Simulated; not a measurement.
Ga$_{2}$O$_{3}$

```yaml
crystal:
  lattice:
    - [5.00034, 0.00000, 0.00000]
    - [-2.50017, 4.33042, 0.00000]
    - [0.00000, 0.00000, 13.44863]
  atoms:
    - { symbol: Ga, position: [0.66667, 0.33333, 0.18904] }
    - { symbol: Ga, position: [0.33333, 0.66667, 0.52237] }
    - { symbol: Ga, position: [0.00000, 0.00000, 0.85570] }
    - { symbol: Ga, position: [0.33333, 0.66667, 0.31096] }
    - { symbol: Ga, position: [0.00000, 0.00000, 0.64430] }
    - { symbol: Ga, position: [0.66667, 0.33333, 0.97763] }
    - { symbol: Ga, position: [0.00000, 0.00000, 0.14430] }
    - { symbol: Ga, position: [0.66667, 0.33333, 0.47763] }
    - { symbol: Ga, position: [0.33333, 0.66667, 0.81096] }
    - { symbol: Ga, position: [0.33333, 0.66667, 0.02237] }
    - { symbol: Ga, position: [0.00000, 0.00000, 0.35570] }
    - { symbol: Ga, position: [0.66667, 0.33333, 0.68904] }
    - { symbol: O, position: [0.96945, 0.33333, 0.08333] }
    - { symbol: O, position: [0.63612, 0.66667, 0.41667] }
    - { symbol: O, position: [0.30278, 0.00000, 0.75000] }
    - { symbol: O, position: [0.66667, 0.63612, 0.08333] }
    - { symbol: O, position: [0.33333, 0.96945, 0.41667] }
    - { symbol: O, position: [0.00000, 0.30278, 0.75000] }
    - { symbol: O, position: [0.36388, 0.03055, 0.08333] }
    - { symbol: O, position: [0.03055, 0.36388, 0.41667] }
    - { symbol: O, position: [0.69722, 0.69722, 0.75000] }
    - { symbol: O, position: [0.69722, 0.00000, 0.25000] }
    - { symbol: O, position: [0.36388, 0.33333, 0.58333] }
    - { symbol: O, position: [0.03055, 0.66667, 0.91667] }
    - { symbol: O, position: [0.00000, 0.69722, 0.25000] }
    - { symbol: O, position: [0.66667, 0.03055, 0.58333] }
    - { symbol: O, position: [0.33333, 0.36388, 0.91667] }
    - { symbol: O, position: [0.30278, 0.30278, 0.25000] }
    - { symbol: O, position: [0.96945, 0.63612, 0.58333] }
    - { symbol: O, position: [0.63612, 0.96945, 0.91667] }
```

Space group R-3c.

The calculation used DFT PBEsol, scalar-relativistic, plane waves, PAW.

Core electrons are frozen (PAW), and the valence fields are smoothed inside the atomic spheres.

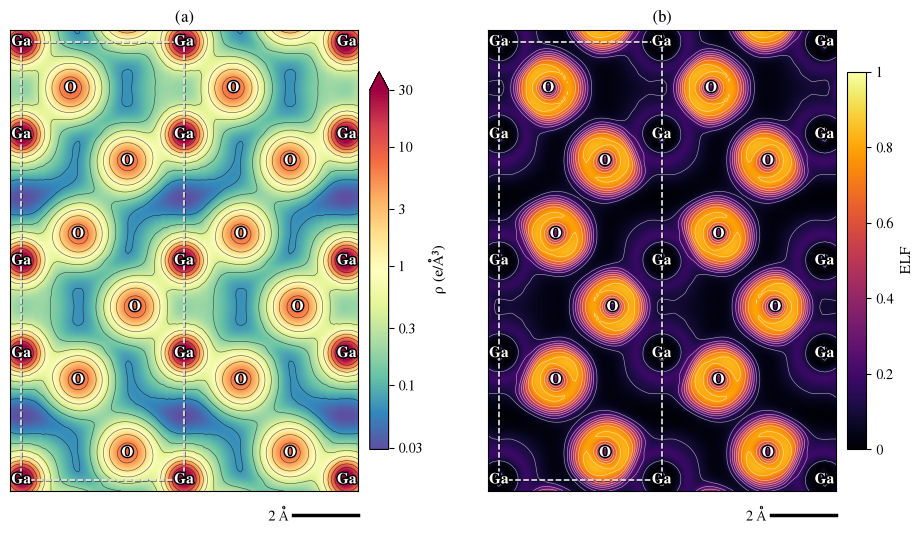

Figure 1. (a) valence electron density; (b) ELF on the (100) plane of the conventional cell.

**Describe what can be read from this map.**

Atoms in the plane: Ga and O. Ga–O (1.93 Å): the density is about 0.69 e/Å³ at the midpoint; the ELF peaks at about 0.85 in the valence shell of O, 0.6 Å from its nucleus, and is about 0.35 at the midpoint. Ga–O (2.08 Å): ρ at the midpoint is about 0.5 e/Å³; the ELF peaks at about 0.85 in the valence shell of O, 0.6 Å from its nucleus, and is about 0.30 at the midpoint; no shared electron pair shows on this line. Between the atoms the lowest density in this plane is 0.03 e/Å³.

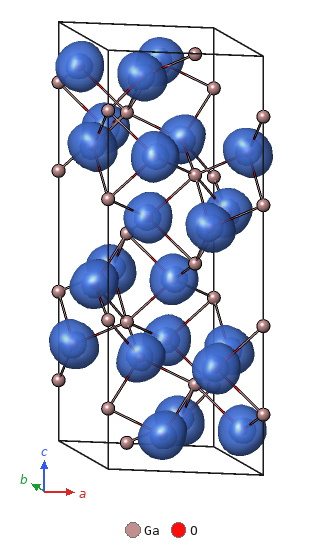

Figure 2. Isosurface of the electron localisation function at 0.75 (blue), seen slightly off an axis. Core shells and regions of very low density are left out. Sticks mark near contacts.

**Where are the electrons localised?**

At this value the surface marks out 18 regions wrapped around O (the valence shell of each), counted in one cell of 30 atoms. Any copies at cell faces, edges or corners count once.

**Does the calculation give a band gap?**

It is gapped, with a Kohn–Sham gap of 2.7 eV at the computed k-points, an upper bound to the gap of this method.

Time and hardware: a run of the calculation behind this (10 atoms in its input) needed 13 s on 2 threads of Arm Neoverse N1, with a peak memory of 0.44 GiB. The command was `dft run input.yaml --threads 2 --pin off --max-ram 5120MiB --backend cpu --events-out ev --progress --plain --runs-dir out`. The host was shared, and the program was a development build.
